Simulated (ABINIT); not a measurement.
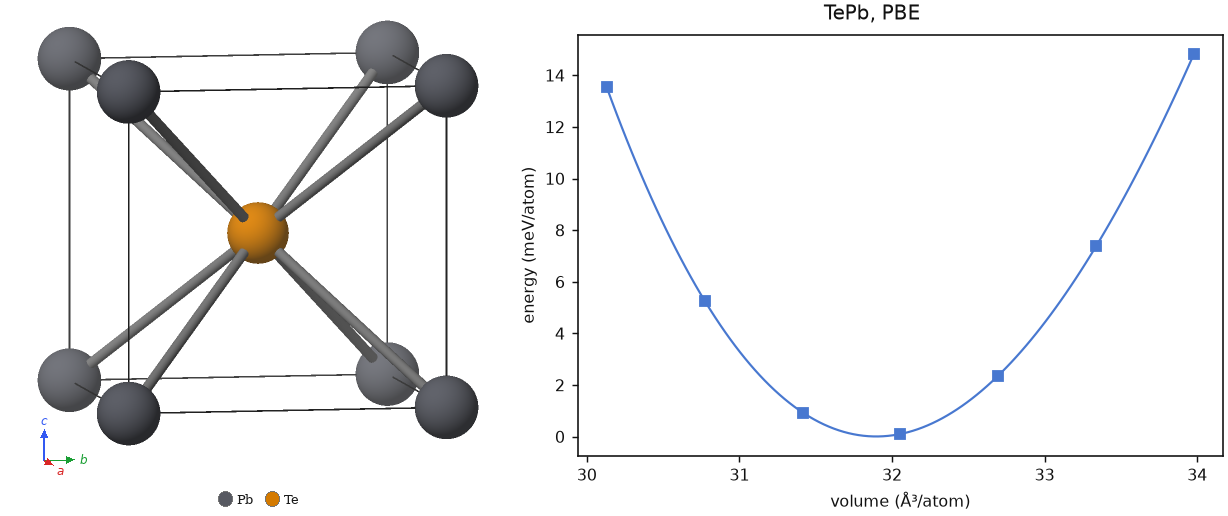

The figure shows the energy against volume for TePb, space group Pm-3m (No. 221). The conventional cell is drawn beside the plot.

Structure:
```
CELL_PARAMETERS angstrom
4.00229 0.00000 0.00000
0.00000 4.00229 0.00000
0.00000 0.00000 4.00229
ATOMIC_POSITIONS crystal
Pb 0.00000 0.00000 0.00000
Te 0.50000 0.50000 0.50000
```

Computed with ABINIT 10.8.3: plane-wave DFT, spinors without magnetism; energies at scaled volumes of the given cell, shape and fractions fixed, counted from the fit's minimum, third-order Birch-Murnaghan fit. Level: PBE, spin-orbit coupling, no spin polarisation.

| setting | value |
| --- | --- |
| k mesh | 7×7×7 |
| occupations | Fermi–Dirac |
| smearing width | 0.05 eV |
| potentials | JTH PAW PBE v2.0 sp |
| wave cutoff | 408.2 eV |
| program settings | ecut fine grid 816.342 eV |

This calculation gives: equilibrium volume 31.90 Å³/atom and bulk modulus 39.6 GPa.

Now the level changes from PBE with spin-orbit coupling to PBE without spin-orbit coupling. Predict the effect.

The equilibrium volume rises from 31.90 to 32.01 Å³/atom (+0.3 %) and the bulk modulus rises from 39.6 to 41.2 GPa (+4.0 %).

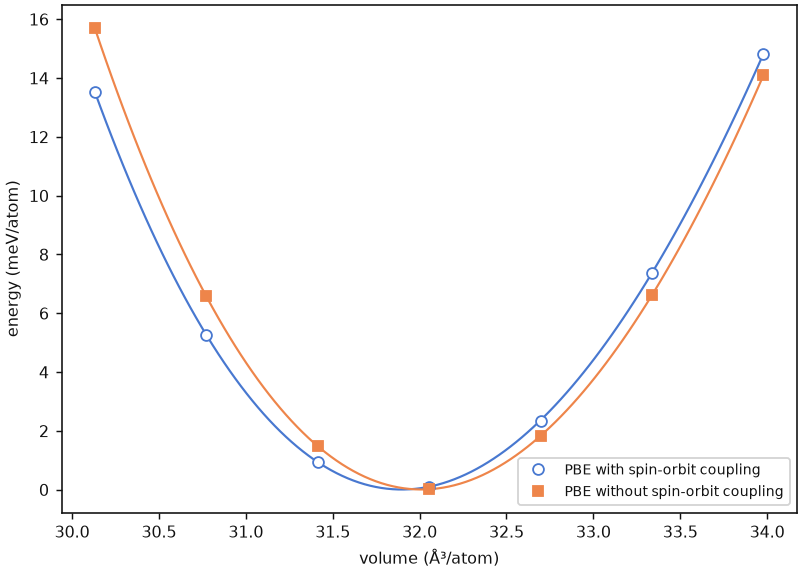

The two results together.

For PBE with spin-orbit coupling, limits of the calculation: pressures at fixed basis lie under the slope of the energies.

For PBE without spin-orbit coupling, limits of the calculation: pressures at fixed basis lie under the slope of the energies; spin-orbit coupling left out, heavy elements.

V0 and the bulk modulus come from third-order Birch–Murnaghan fits.

Wall time of the runs with 2 atoms in the input: PBE equation of state, 36 s on one thread of Arm Neoverse V2; PBE equation of state with spin-orbit coupling, 92 s on one thread of Intel Xeon 6975P-C (Granite Rapids). Launch command: `abinit run.abi > log 2>&1`. The times give a sense of scale, and aren't a controlled comparison. The hosts were shared, so the times are rough.
